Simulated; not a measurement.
Input structure:

```
Ta
1.0
     5.91368    0.00000    0.00000
     0.00000    5.91368    0.00000
     0.00000    0.00000   22.27241
Ta
16
Direct
  0.25000 0.25000 0.35747
  0.25000 0.75000 0.35747
  0.75000 0.25000 0.35747
  0.75000 0.75000 0.35747
  0.50000 0.50000 0.45135
  0.50000 0.00000 0.45135
  0.00000 0.50000 0.45135
  0.00000 0.00000 0.45135
  0.75000 0.75000 0.55153
  0.75000 0.25000 0.55153
  0.25000 0.75000 0.55153
  0.25000 0.25000 0.55153
  0.00000 0.00000 0.64253
  0.00000 0.50000 0.64253
  0.50000 0.00000 0.64253
  0.50000 0.50000 0.64253
```

Q: Work out the structure from the coordinates.

A: The element is tantalum. The cell holds 16 atoms. The contacts within bonding distance build Ta layers parallel to (001).

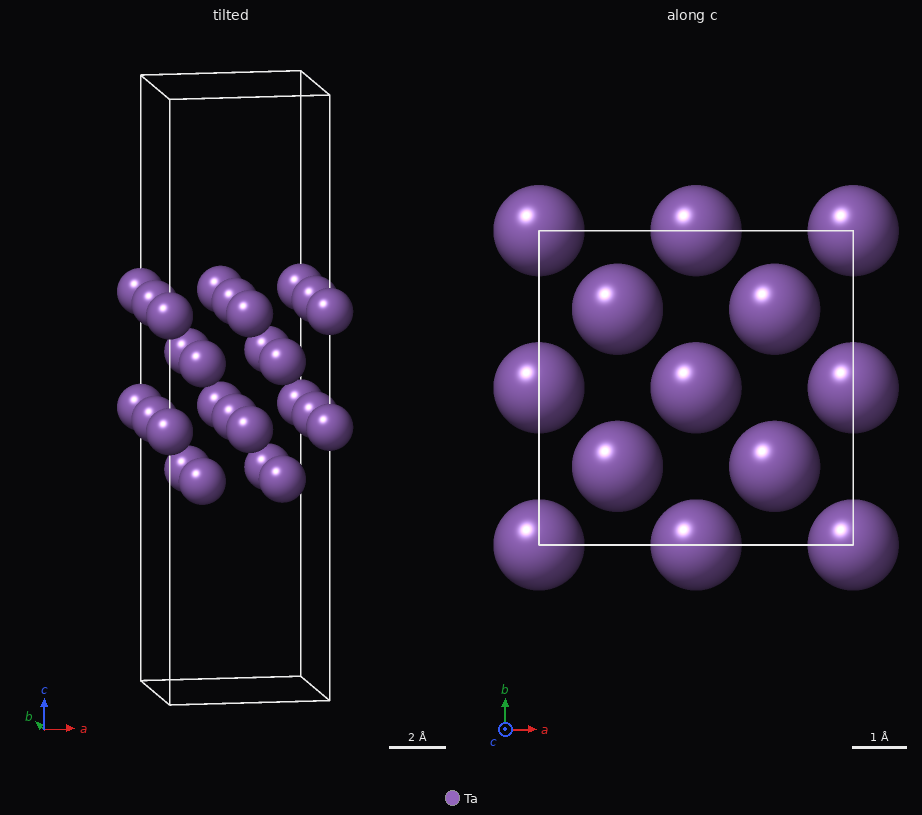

A spheres-only rendering, viewed slightly off an axis and along the c axis. One simulation cell is outlined, and atoms on its boundary appear in each equivalent place.

The structure comes from a structure based on an entry of the Crystallography Open Database, from which, or from its relaxed cell, a slab was cut. The atoms were relaxed in a fixed cell with DFT PBE+D3(BJ), scalar-relativistic, plane waves, PAW, but for eight held in place.

A run of the PBE+D3(BJ) relaxation behind this (16 atoms in its input) needed 54 s of wall time on 4 threads of Arm Neoverse V1, with a peak memory of 1.4 GiB. The command was `dft run input.yaml --threads 4 --pin off --max-ram 12288MiB --backend cpu --events-out ev --progress --plain --runs-dir out`. The host was shared with other jobs. The program was a development build.
